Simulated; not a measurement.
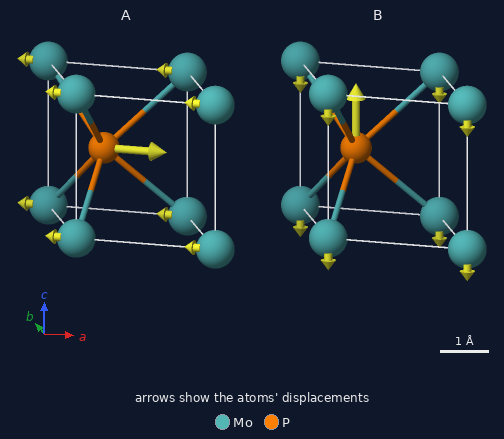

Modes of a crystal of MoP relaxed at 25 GPa, space group P-6m2 (No. 187), at the zone centre (one member of each degenerate set). The yellow arrows are the displacements of the atoms (eigenvector over the root of the mass), of arbitrary overall length and sign. Style: ball-and-stick. Shown: the cell of the calculation, slightly off an axis.

Computed with DFT LDA, scalar-relativistic, plane waves, PAW.

The frequencies depend somewhat on the k-mesh and the smearing.

> Give the symmetry species and the selection rules of each.

A is E′, infrared- and Raman-active by symmetry (462 cm⁻¹). B is A₂″, infrared-active by symmetry (483 cm⁻¹). In a metal the free carriers screen the infrared response.

The LDA phonon run behind this needed 1.9 min on one thread of Arm Neoverse V1, with a peak memory of 0.99 GiB. The host was shared with other jobs. The program was a development build.
